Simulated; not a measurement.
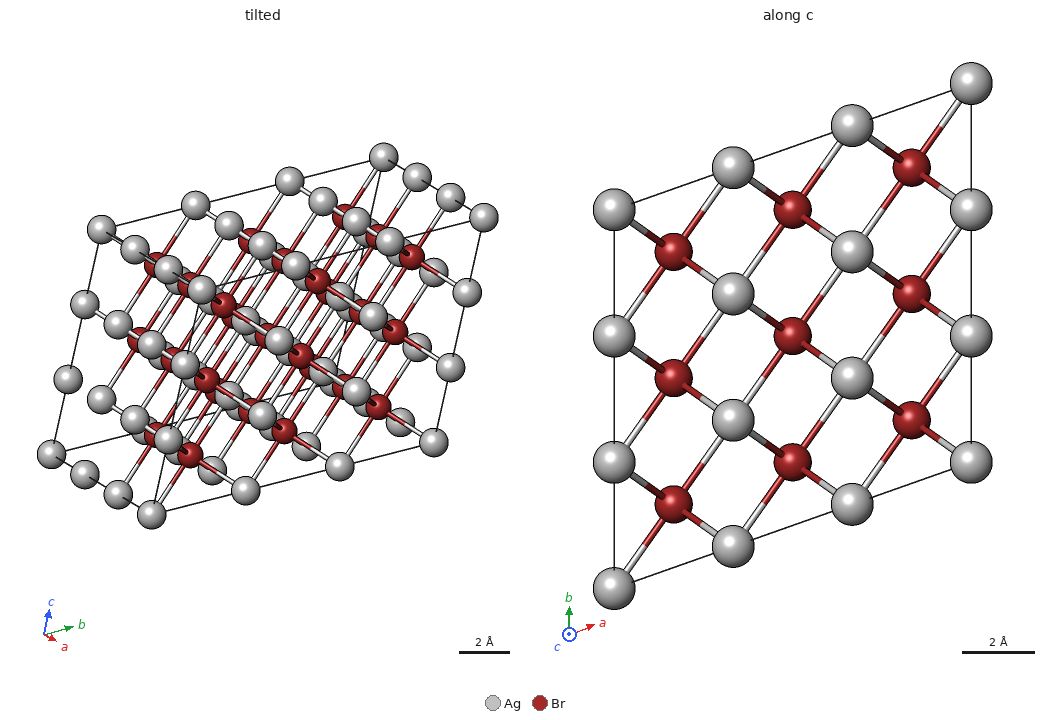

Structure drawing (ball-and-stick), viewed slightly off an axis and along the c axis. The parallelepiped is the simulation cell.

Bonds shown: Ag–Br up to 3.44 Å (cut-off distances).

The composition is Ag27Br26.

Q: How many neighbours does Br have, and of what kind?

A: Six Ag in an octahedral arrangement at about 2.9 Å.

Q: Describe the connectivity.

A: The bonds build a three-dimensional framework.

Starting structure: a structure as deposited in the Crystallography Open Database, repeated into a supercell with a point defect put in. Earlier steps of the study may have refined or changed the cell and positions. An electronic-structure calculation with the program was run on it.

The run behind this (53 atoms in its input) took 29 s on 4 threads of Intel Xeon 6975P-C (Granite Rapids). The host was shared, so the time is rough. The program was a development build.
